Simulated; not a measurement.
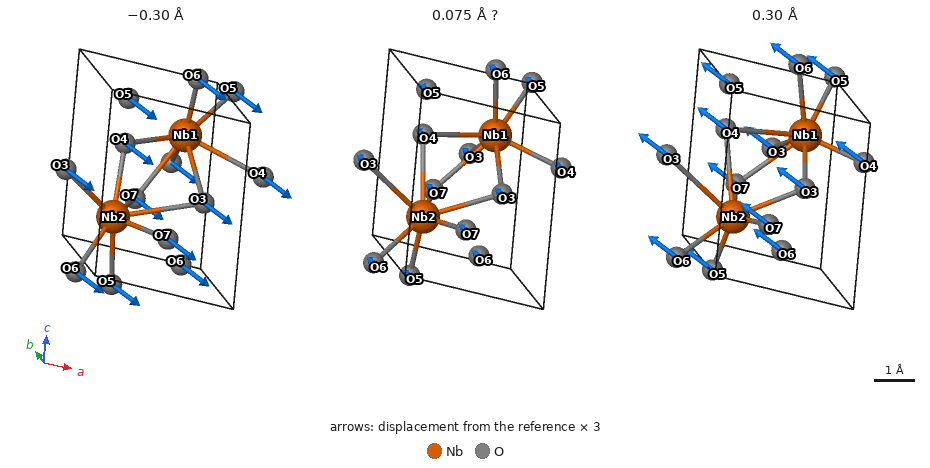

A scan of solid Nb₂O₅ (C2): the whole O sublattice is shifted rigidly, towards the nearest copy of atom 4 (O) at 2.476 Å, all else fixed. The picture is a ball-and-stick view of the cell of the calculation, seen slightly off an axis. Blue arrows: displacements from the reference.

These are results of DFT PBEsol, scalar-relativistic, plane waves, PAW, not measurements. Set-up: plane-wave cutoff 420 eV; k-point mesh 8 × 8 × 6; occupations gaussian; smearing width 0.05 eV; no spin polarisation. Energies (free energies at the smearing named) are counted from the relaxed crystal.

| displacement (Å) | energy change (meV/cell) |
| --- | --- |
| −0.300 | 1465 |
| −0.150 | 393 |
| 0.000 | 0 |
| 0.075 | ? |
| 0.225 | 1053 |
| 0.300 | 1968 |

**Estimate the missing energy from the other rows, and compare with the calculation.**

A straight line between the two neighbours gives 351 meV/cell. A cubic through the four nearest rows (−0.150, 0.000, 0.225, 0.300) gives, with Lagrange weights, (−0.1000)(393) + (0.7500)(0) + (0.6000)(1053) + (−0.2500)(1968) = 100 meV/cell. The calculation gives 108 meV/cell, so the cubic is 8 meV/cell too low and the straight line 243 meV/cell too high, as the curve bends upwards here.

The whole profile:

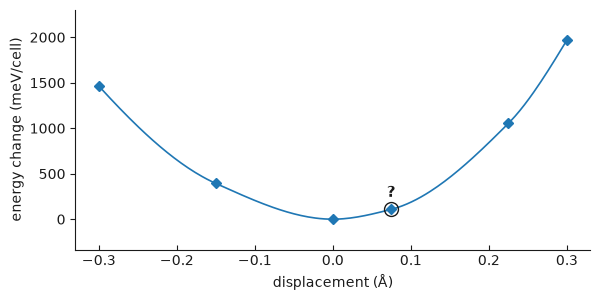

Cost: 6 of the runs behind this (PBEsol single point; inputs of 7 atoms) took 21 to 42 s of wall time each (median 35 s), on 2 threads of Intel Xeon Platinum 8259CL (Skylake/Cascade Lake). Launch command: `dft run input.yaml --threads 2 --pin off --max-ram 5120MiB --backend cpu --events-out ev --progress --plain --runs-dir out`. The hosts were shared, so the times are rough. The program was a development build.
